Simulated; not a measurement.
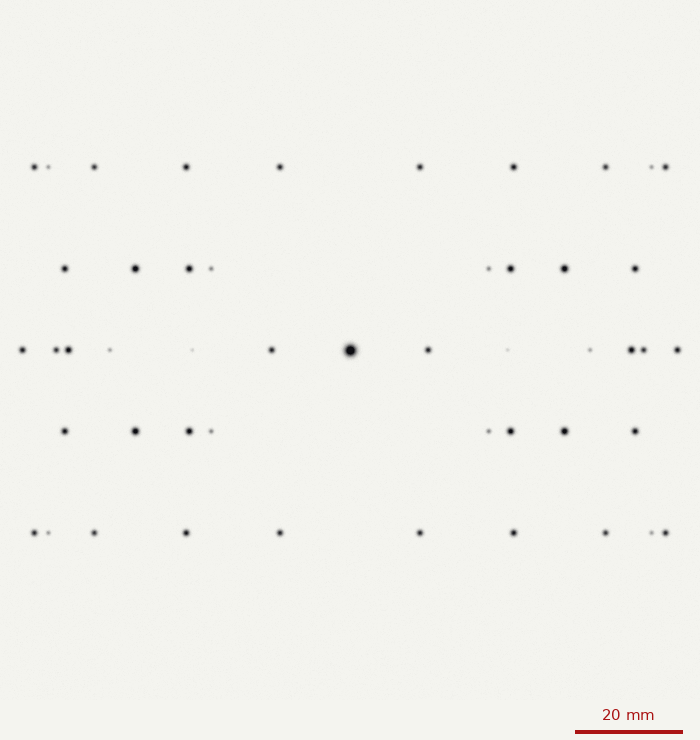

Simulated X-ray rotation photograph: Cu Kα radiation (λ = 1.5418 Å), cylindrical film of radius 57.3 mm unrolled, rotation axis vertical and normal to the beam, kinematic intensities without Lorentz or polarisation factors, the film spanning ±63° about the beam; spots down to d = 1.45 Å.

Q: Measure the layer lines and find the identity period along the axis.

A: The first layer line lies 15.3 mm from the equator, so tan ν = 0.267, sin ν = 0.258 and the period is λ/sin ν = 5.99 Å. Further lines follow at 34.4 mm.

The crystal is LiCrS2, space group P-3m1 (No. 164), a = 3.46 Å, c = 6.02 Å (hexagonal axes). Structure: the input geometry of an electronic-structure calculation (not necessarily at equilibrium).

Q: About which axis was it rotated?

A: About [210] (or an equivalent direction), whose length in the conventional cell is 5.986 Å. The period alone comes close to that of [001] as well.

Cost: the run behind this (8 atoms in its input) took 32 s on 2 threads (processor not recorded). The program was a development build.
